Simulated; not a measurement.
**BAs: geometry relaxation (part 3 of 3)**

The same run, continued: BAs (slab, 10 atoms in the cell); DFT r2SCAN, scalar-relativistic, plane waves, PAW, no spin polarisation; cutoff 500 eV, 8×6×1 k-mesh, Gaussian smearing of 0.05 eV. The structure derives from an entry of the Crystallography Open Database. The input holds or restrains some coordinates. It belongs to a series of runs on one base structure; here: clean slab, lower half held.

Geometry of the input (Å; fractional positions):
```
3.3827  0.0000  0.0000
0.0000  4.7838  0.0000
0.0000  0.0000  23.7654
B  0.5000  0.5000  0.3577
As 0.0000  0.2500  0.3577
B  0.0000  0.0000  0.4288
As 0.5000  0.7500  0.4288
B  0.5000  0.5000  0.5000
As 0.0000  0.2500  0.5000
B  0.0000  0.0000  0.5712
As 0.5000  0.7500  0.5712
B  0.5000  0.5000  0.6423
As 0.0000  0.2500  0.6423
```

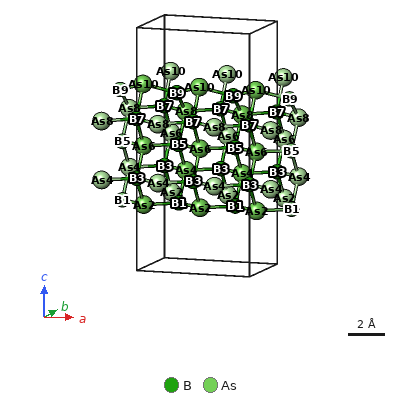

**Figure 1.** The geometry at step 4 of the log (ball-and-stick view of the 2 × 1 repeat of the cell, with the vacuum cut short, seen slightly off an axis; neighbours outside the cell are drawn fainter; atoms are numbered from 1 in the order of the input).

Output, continued:
```
--- Per-component energies (eV) ---
  E_band       = -2020.564483
  E_kinetic    = 743.778175
  E_local      = -83097.954765  (includes V_loc(G=0)·N_el)
  E_nonlocal   = -3287.259466
  E_hartree    = 41565.760895
  E_xc         = -522.283420
  E_vxc        = -620.334373  (∫ρ·V_xc dr)
  E_paw        = -9643.545182  (= ΣΔE_a)
  E_vpaw       = 1078.030345  (= ΣTr[D̂ρ^β])
  E_aug_tail   = -0.000034  (compensation charges beyond the density's cutoff)
  E_vtau       = 31.674588  (kinetic-family band-sum trace: ∫τ·v_τ [+ j·A + Jᵃ·Aᵃ] dr)
  E_efield     = 0.000091  (sawtooth field / dipole correction)
  E_vefield    = -0.018325  (∫n·V_field dr)
  E_ewald      = 29146.334850
  E_core_change = -7.379249  (= ΣΔE_core)
  E_smearing   = -0.000007  (= −TS)
  E_closure    = -0.000000  (closes the sum)
  Σ components = -25102.548112   (vs F -25102.548112, Δ=0.00e0)
--- Forces (eV/Å), atoms counted from 1 ---
  atom   1  B      0.00000000    -1.58913298     2.61599569
  atom   2  As     0.00000000     0.71717913    -2.01521747
  atom   3  B      0.00000000     0.06794554     0.64963296
  atom   4  As     0.00000000     0.80565811    -1.25806465
  atom   5  B      0.00000000    -0.00395578     0.00183824
  atom   6  As     0.00000000     0.01185248    -0.00936054
  atom   7  B      0.00000000    -0.02021860    -0.01712670
  atom   8  As     0.00000000     0.01506646     0.02605493
  atom   9  B      0.00000000    -0.00489550    -0.00024061
  atom  10  As     0.00000000     0.00050477     0.00647931
  max |Σ_I F_I| component: 8.86e-6 eV/Å
--- Band table (eV; the first three rows and the last of 20) ---
  k-point 0: bands = ["-36.1916", "-36.1744", "-36.1658", "-36.1555", "-36.1456", "-36.0649", "-36.0592", "-36.0457", "-36.0361", "-36.0342", "-36.0299", "-36.0280", "-36.0199", "-36.0036", "-36.0029", "-35.2379", "-35.2123", "-35.1503", "-35.1442", "-35.1285", "-35.1146", "-35.1113", "-35.0393", "-35.0348", "-35.0150", "-15.1675", "-13.9622", "-12.3843", "-11.2119", "-10.8763", "-8.2218", "-7.2412", "-5.6790", "-4.9831", "-4.5218", "-3.4940", "-3.4700", "-2.7020", "-2.5213", "-2.3355", "-1.3172", "-0.5141", "-0.2481", "0.3435", "0.4581", "1.6054", "2.4562", "2.7931", "3.4620", "3.9867", "4.4788", "4.5081", "4.9287", "5.0981", "5.3855"]
  k-point 1: bands = ["-36.1916", "-36.1744", "-36.1658", "-36.1555", "-36.1456", "-36.0648", "-36.0592", "-36.0455", "-36.0360", "-36.0343", "-36.0309", "-36.0272", "-36.0199", "-36.0035", "-36.0029", "-35.2379", "-35.2123", "-35.1503", "-35.1442", "-35.1285", "-35.1146", "-35.1113", "-35.0393", "-35.0348", "-35.0150", "-15.0121", "-13.8271", "-12.3428", "-11.6674", "-11.3112", "-7.5837", "-7.4015", "-6.2517", "-4.4866", "-4.0530", "-3.8035", "-3.3148", "-2.4953", "-2.4002", "-1.9817", "-1.2955", "-0.5180", "-0.4717", "-0.1067", "0.2791", "1.5369", "2.2934", "2.8446", "3.6366", "4.0279", "4.4268", "4.6527", "5.0289", "5.0837", "5.5589"]
  k-point 2: bands = ["-36.1916", "-36.1744", "-36.1658", "-36.1554", "-36.1456", "-36.0647", "-36.0592", "-36.0451", "-36.0359", "-36.0344", "-36.0322", "-36.0264", "-36.0201", "-36.0034", "-36.0028", "-35.2379", "-35.2123", "-35.1503", "-35.1441", "-35.1285", "-35.1146", "-35.1113", "-35.0393", "-35.0348", "-35.0150", "-14.5512", "-13.4436", "-12.8240", "-12.1797", "-11.9015", "-7.6230", "-7.2856", "-5.9586", "-4.9656", "-3.5278", "-2.9151", "-2.8585", "-2.1292", "-2.0566", "-1.7404", "-1.3006", "-1.1919", "-0.7675", "-0.6550", "0.2862", "1.0476", "1.9070", "3.1530", "3.9769", "4.2460", "4.3070", "4.5728", "5.0114", "5.8187", "5.9870"]
  k-point 19: bands = ["-36.1903", "-36.1702", "-36.1690", "-36.1489", "-36.1469", "-36.0644", "-36.0538", "-36.0481", "-36.0340", "-36.0332", "-36.0255", "-36.0249", "-36.0177", "-36.0068", "-36.0012", "-35.2279", "-35.2157", "-35.1535", "-35.1437", "-35.1194", "-35.1147", "-35.1099", "-35.0392", "-35.0382", "-35.0099", "-12.3090", "-12.0840", "-11.4724", "-10.7749", "-10.2850", "-8.5557", "-8.3010", "-7.7527", "-7.6992", "-7.4208", "-4.7485", "-4.4303", "-4.0717", "-4.0051", "-2.9665", "-2.4506", "-2.2074", "-1.8992", "-0.8386", "0.2054", "0.7547", "1.8716", "4.4355", "4.8173", "5.3380", "5.5269", "5.5799", "5.6954", "6.2805", "6.4571"]
--- Relaxed structure (6 steps of the walk, 6 accepted, 0 SCFs on fresh bases) ---
  F+E_penalty+E_count = -25102.54811239 eV   max|allowed force component| = 2.605e-2 eV/Å
  atoms:
    - { symbol: B, position: [0.5, 0.5, 0.35766337029999995] }
    - { symbol: As, position: [0.0, 0.25, 0.35766337029999995] }
    - { symbol: B, position: [0.0, 0.0, 0.4288316851999999] }
    - { symbol: As, position: [0.5, 0.75, 0.4288316851999999] }
    - { symbol: B, position: [0.5, 0.4934532855640774, 0.49985537553838083] }
    - { symbol: As, position: [0.0, 0.24603159514180417, 0.5004738169151] }
    - { symbol: B, position: [0.0, -0.0003564295177692055, 0.572677784956641] }
    - { symbol: As, position: [0.5, 0.75323130385533, 0.571234803588983] }
    - { symbol: B, position: [0.5, 0.43815315976278507, 0.6269785494007967] }
    - { symbol: As, position: [0.0, 0.23089138942259527, 0.6502063872121491] }
```

Trajectory as extended XYZ (Å, eV, eV/Å), 6 frames, from step=1 to step=6:
```
10
Lattice="3.3827 0.0000 0.0000 0.0000 4.7838 0.0000 0.0000 0.0000 23.7654" Properties=species:S:1:pos:R:3:forces:R:3 step=1 energy=-25101.62734
B     1.6913    2.3919    8.5000    0.0000  -1.6996   2.4291
As    0.0000    1.1960    8.5000    0.0000   0.8819  -1.9213
B     0.0000    0.0000   10.1913    0.0000   0.1962   0.4952
As    1.6913    3.5879   10.1913    0.0000   0.9145  -1.1420
B     1.6913    2.3919   11.8827    0.0000  -0.6085   0.0000
As    0.0000    1.1960   11.8827    0.0000   0.0213   0.0000
B     0.0000    0.0000   13.5740    0.0000   0.1962  -0.4952
As    1.6913    3.5879   13.5740    0.0000   0.9145   1.1420
B     1.6913    2.3919   15.2654    0.0000  -1.6996  -2.4291
As    0.0000    1.1960   15.2654    0.0000   0.8819   1.9213
10
Lattice="3.3827 0.0000 0.0000 0.0000 4.7838 0.0000 0.0000 0.0000 23.7654" Properties=species:S:1:pos:R:3:forces:R:3 step=2 energy=-25102.29327
B     1.6913    2.3919    8.5000    0.0000  -1.6315   2.5828
As    0.0000    1.1960    8.5000    0.0000   0.7746  -2.0511
B     0.0000    0.0000   10.1913    0.0000   0.1883   0.5839
As    1.6913    3.5879   10.1913    0.0000   0.9391  -1.1409
B     1.6913    2.3908   11.8993    0.0000  -0.1798  -0.0878
As    0.0000    1.2031   11.8794    0.0000   0.1066   0.1613
B     0.0000    0.0487   13.5883    0.0000   0.0461  -0.2091
As    1.6913    3.6506   13.5870    0.0000   0.1156   0.5899
B     1.6913    2.2785   15.1069    0.0000  -0.7214  -1.5523
As    0.0000    1.1638   15.3750    0.0000   0.3617   1.1272
10
Lattice="3.3827 0.0000 0.0000 0.0000 4.7838 0.0000 0.0000 0.0000 23.7654" Properties=species:S:1:pos:R:3:forces:R:3 step=3 energy=-25102.53101
B     1.6913    2.3919    8.5000    0.0000  -1.5961   2.6183
As    0.0000    1.1960    8.5000    0.0000   0.7283  -2.0236
B     0.0000    0.0000   10.1913    0.0000   0.1956   0.7179
As    1.6913    3.5879   10.1913    0.0000   0.9196  -1.1830
B     1.6913    2.3852   11.8956    0.0000   0.0603  -0.0274
As    0.0000    1.2055   11.8974    0.0000  -0.0135  -0.0706
B     0.0000    0.0561   13.6087    0.0000  -0.1386   0.1576
As    1.6913    3.6580   13.5916    0.0000  -0.1003  -0.0477
B     1.6913    2.1712   14.9407    0.0000  -0.3606  -0.0272
As    0.0000    1.1388   15.4745    0.0000   0.3058  -0.1138
10
Lattice="3.3827 0.0000 0.0000 0.0000 4.7838 0.0000 0.0000 0.0000 23.7654" Properties=species:S:1:pos:R:3:forces:R:3 step=4 energy=-25102.53717
B     1.6913    2.3919    8.5000    0.0000  -1.5833   2.6153
As    0.0000    1.1960    8.5000    0.0000   0.7076  -2.0001
B     0.0000    0.0000   10.1913    0.0000  -0.0263   0.6204
As    1.6913    3.5879   10.1913    0.0000   0.7400  -1.3057
B     1.6913    2.3447   11.8664    0.0000  -0.0540   0.1053
As    0.0000    1.1565   11.8953    0.0000   0.0283   0.0402
B     0.0000   -0.0325   13.6290    0.0000  -0.1809  -0.3012
As    1.6913    3.5590   13.5762    0.0000   0.1609   0.0302
B     1.6913    2.0351   14.8883    0.0000   0.1614   0.0230
As    0.0000    1.0538   15.4473    0.0000   0.0461   0.1731
10
Lattice="3.3827 0.0000 0.0000 0.0000 4.7838 0.0000 0.0000 0.0000 23.7654" Properties=species:S:1:pos:R:3:forces:R:3 step=5 energy=-25102.54811
B     1.6913    2.3919    8.5000    0.0000  -1.5889   2.6158
As    0.0000    1.1960    8.5000    0.0000   0.7175  -2.0152
B     0.0000    0.0000   10.1913    0.0000   0.0678   0.6498
As    1.6913    3.5879   10.1913    0.0000   0.8055  -1.2583
B     1.6913    2.3606   11.8792    0.0000  -0.0041   0.0019
As    0.0000    1.1770   11.8939    0.0000   0.0118  -0.0096
B     0.0000   -0.0017   13.6099    0.0000  -0.0206  -0.0166
As    1.6913    3.6033   13.5756    0.0000   0.0146   0.0258
B     1.6913    2.0961   14.9004    0.0000  -0.0067  -0.0010
As    0.0000    1.1045   15.4524    0.0000  -0.0002   0.0061
10
Lattice="3.3827 0.0000 0.0000 0.0000 4.7838 0.0000 0.0000 0.0000 23.7654" Properties=species:S:1:pos:R:3:forces:R:3 step=6 energy=-25102.54811
B     1.6913    2.3919    8.5000    0.0000  -1.5891   2.6160
As    0.0000    1.1960    8.5000    0.0000   0.7172  -2.0152
B     0.0000    0.0000   10.1913    0.0000   0.0680   0.6496
As    1.6913    3.5879   10.1913    0.0000   0.8057  -1.2581
B     1.6913    2.3606   11.8792    0.0000  -0.0040   0.0018
As    0.0000    1.1770   11.8939    0.0000   0.0119  -0.0094
B     0.0000   -0.0017   13.6099    0.0000  -0.0202  -0.0171
As    1.6913    3.6033   13.5756    0.0000   0.0151   0.0261
B     1.6913    2.0961   14.9004    0.0000  -0.0049  -0.0002
As    0.0000    1.1045   15.4524    0.0000   0.0005   0.0065
```

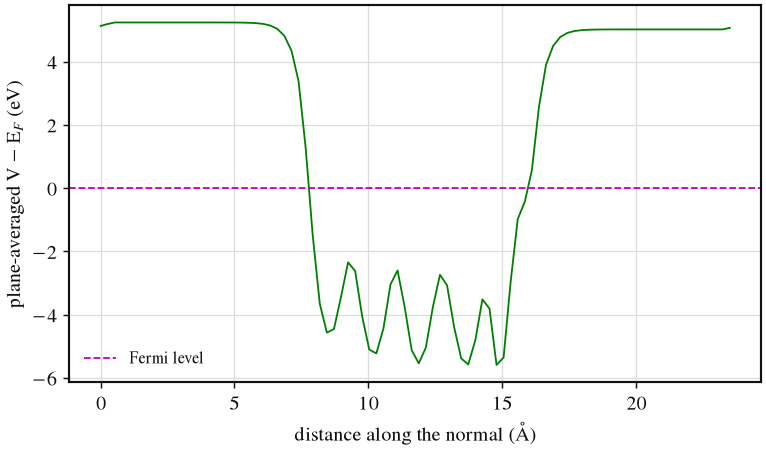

**Figure 2.** Plane average of the electrostatic potential energy of an electron across the cell, from the Fermi level. The vacuum level lies 5.02 eV above the Fermi level on the upper side and 5.24 eV on the lower.

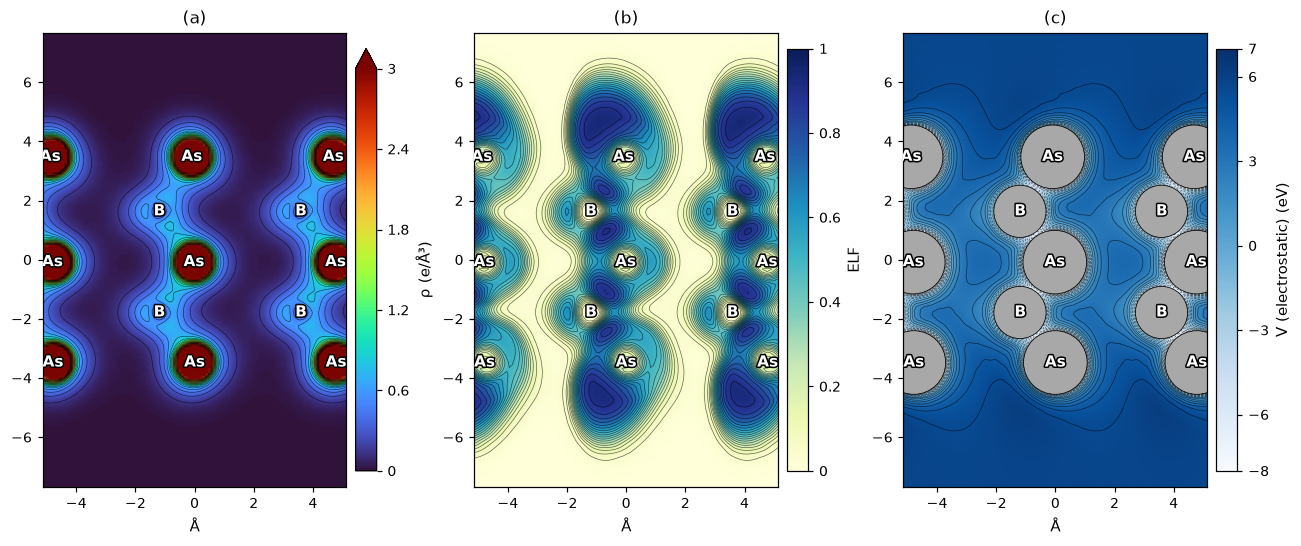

**Figure 3.** (a) valence electron density; (b) electron localisation function; (c) electrostatic potential (local pseudopotential plus Hartree) felt by an electron on the (100) plane of the calculation cell, a cut from vacuum to vacuum. Grey discs, where drawn, cover atomic cores. B–As (2.15 Å): ρ at the midpoint is about 0.65 e/Å³; the ELF peaks at about 0.85 between the atoms, as expected for localised, shared-pair bonding. The density dies away to nearly zero in the vacuum. The plotted fields are those of the smooth pseudo-waves, so they aren't physical inside the PAW spheres.

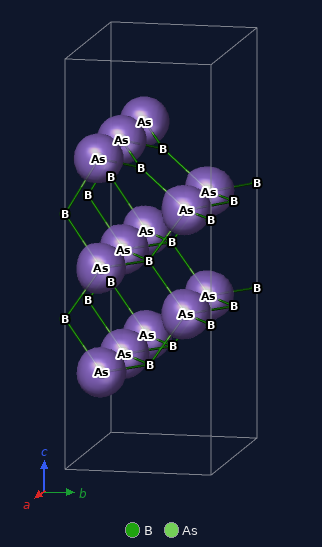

**Figure 4.** Isosurface of the valence charge density (pseudo) at 1 e/Å³ (purple), seen slightly off an axis. Sticks mark near contacts. At this value the density breaks into separate islands; it holds about 60 % of the electrons treated as valence. It is pinched off along the B–As (2.01 Å), B–As (2.06 Å), B–As (2.10 Å) and B–As (2.15 Å) contacts. On the grid the lowest density along these lines, outside the cores, is 0.85 e/Å³ (B–As, 2.01 Å), 0.77 e/Å³ (B–As, 2.06 Å), 0.7 e/Å³ (B–As, 2.10 Å) and 0.63 e/Å³ (B–As, 2.15 Å).

Results in brief:

- outcome: converged under the restraints of the input
- electrons treated: 90
- free energy: −25102.5481 eV
- vacuum level above the Fermi level, top face: 5.02 eV
- vacuum level above the Fermi level, bottom face: 5.24 eV
- Fermi energy: 0.572 eV
- gap on the k-point mesh: 0.24 eV
- final volume: 384.58 Å³
- vacuum level above the Fermi level (upper face): 5.02 eV
- largest force (length of the vector) at the end, held atoms and coordinates included: 3.061 eV/Å
- wall time: 4.9 min (CPU time 18 min)
- peak memory: 1.7 GiB

Remarks:

The program warns: the exchange-correlation potential is rough where the density is thin.

Hardware used: 4 threads of Intel Xeon at 2.5 GHz (Skylake/Cascade Lake). The host was shared, and the program was a development build.
